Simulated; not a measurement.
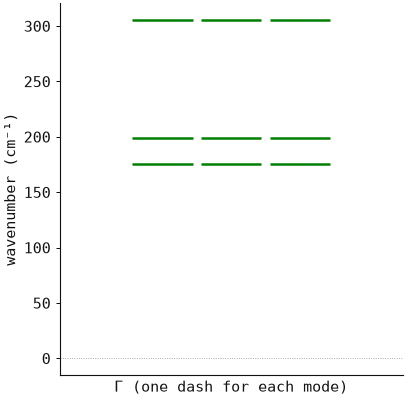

Zone-centre optical phonon frequencies (the three acoustic modes are left out) for Ni₃Ge, space group Pm-3m (No. 221).

No frequency is imaginary, so the structure is stable to these displacements (zone-boundary modes weren't tested here). The highest mode lies at 305.4 cm⁻¹. The optical modes lie at 175.2 (×3), 199.0 (×3), 305.4 (×3) cm⁻¹.

Computed with an electronic-structure code: harmonic phonon frequencies at the zone centre with atoms at rest in the given cell, without the long-range term of polar modes, the three translations left out, imaginary frequencies are negative; plane waves with PAW datasets, Γ-centred k mesh. Level: LDA, no spin polarisation.

| setting | value |
| --- | --- |
| wave cutoff | 420 eV |
| k mesh | 12×12×12 |
| occupations | Fermi–Dirac |
| smearing width | 0.15 eV |
| pressure | 0 GPa |
| phonon method | linear response |

Structure:
```cif
data_structure
_symmetry_space_group_name_H-M 'P 1'
_symmetry_Int_Tables_number 1
_cell_length_a 3.4905
_cell_length_b 3.4905
_cell_length_c 3.4905
_cell_angle_alpha 90.000
_cell_angle_beta 90.000
_cell_angle_gamma 90.000
_cell_volume 42.53
loop_
_atom_site_label
_atom_site_type_symbol
_atom_site_fract_x
_atom_site_fract_y
_atom_site_fract_z
_atom_site_occupancy
Ni1 Ni 0.50000 0.00000 0.50000 1
Ni2 Ni 0.00000 0.50000 0.50000 1
Ni3 Ni 0.50000 0.50000 0.00000 1
Ge1 Ge 0.00000 0.00000 0.00000 1
```

Note: metal sensitive to the k mesh; no spin polarisation, a magnetic state may lie lower.

Input file:
```
crystal:
  lattice:
    - [3.4905407635, 0.0, 0.0]
    - [0.0, 3.4905407635, 0.0]
    - [0.0, 0.0, 3.4905407635]
  atoms:
    - { symbol: Ni, position: [0.5, 0.0, 0.5] }
    - { symbol: Ni, position: [0.0, 0.5, 0.5] }
    - { symbol: Ni, position: [0.5, 0.5, 0.0] }
    - { symbol: Ge, position: [0.0, 0.0, 0.0] }
basis:
  ecutwfc: 420
kpoints:
  mp_grid: { grid: [12, 12, 12] }
hamiltonian:
  xc: lda
scf:
  occupations: { method: fermi_dirac, width: 0.15 }
output:
  eigenvalues: true
phonons:
  method: dfpt
  eigenvectors: true
```

Launched with:
```bash
dft run input.yaml --threads 2 --pin off --max-ram 6144MiB --backend cpu --events-out ev --progress --plain --runs-dir out
```

Timing: a run of the LDA phonon calculation behind this took 2.2 min of wall time on 2 threads of Arm Neoverse V2, with a peak memory of 2.2 GiB. The host was shared, and the program was a development build.
